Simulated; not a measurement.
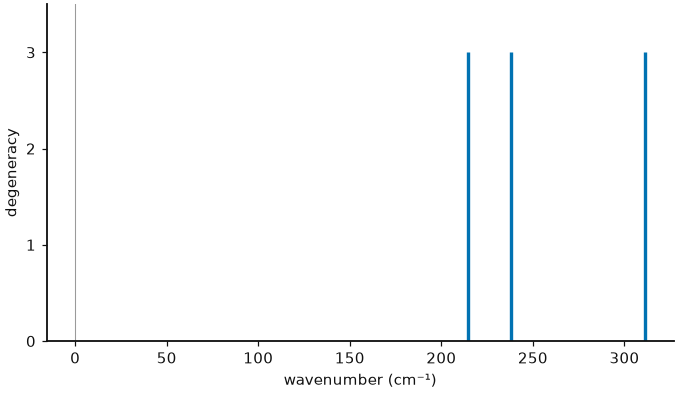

Method: harmonic phonon frequencies at the zone centre with atoms at rest in the given cell, without the long-range term of polar modes, the three translations left out, imaginary frequencies are negative; plane waves with PAW datasets, Γ-centred k mesh. Level: LDA, no spin polarisation.

```
                            setting            value
                        wave cutoff           420 eV
                             k mesh         12×12×12
                        occupations      Fermi–Dirac
                     smearing width          0.15 eV
volume relative to the relaxed cell             0.98
                      phonon method  linear response
```

Structure:
```yaml
crystal:
  lattice:
    - [3.47077, 0.00000, 0.00000]
    - [0.00000, 3.47077, 0.00000]
    - [0.00000, 0.00000, 3.47077]
  atoms:
    - { symbol: Ti, position: [0.00000, 0.00000, 0.00000] }
    - { symbol: Co, position: [0.00000, 0.50000, 0.50000] }
    - { symbol: Co, position: [0.50000, 0.00000, 0.50000] }
    - { symbol: Co, position: [0.50000, 0.50000, 0.00000] }
```

**Figure.** Zone-centre optical phonon frequencies (the three acoustic modes are left out) for TiCo₃, space group Pm-3m (No. 221).

No frequency is imaginary, so the structure is stable to these displacements (zone-boundary modes weren't tested here). The highest mode lies at 311.4 cm⁻¹. The optical modes lie at 214.6 (×3), 238.3 (×3), 311.4 (×3) cm⁻¹.

Keep in mind: metal sensitive to the k mesh; no spin polarisation, a magnetic state may lie lower.

Input of the run:
```
crystal:
  lattice:
    - [3.4707694716, 0.0, 0.0]
    - [0.0, 3.4707694716, 0.0]
    - [0.0, 0.0, 3.4707694716]
  atoms:
    - { symbol: Ti, position: [0.0, 0.0, 0.0] }
    - { symbol: Co, position: [0.0, 0.5, 0.5] }
    - { symbol: Co, position: [0.5, 0.0, 0.5] }
    - { symbol: Co, position: [0.5, 0.5, 0.0] }
basis:
  ecutwfc: 420
kpoints:
  mp_grid: { grid: [12, 12, 12] }
hamiltonian:
  xc: lda
scf:
  occupations: { method: fermi_dirac, width: 0.15 }
output:
  eigenvalues: true
phonons:
  method: dfpt
  eigenvectors: true
```

Command:
```bash
dft run input.yaml --threads 2 --pin off --max-ram 6144MiB --backend cpu --events-out ev --progress --plain --runs-dir out
```

Run time: the LDA phonon run behind this took 2.4 min of wall time on 2 threads of Arm Neoverse V1, with a peak memory of 2.1 GiB. The host was shared with other jobs. The program was a development build.
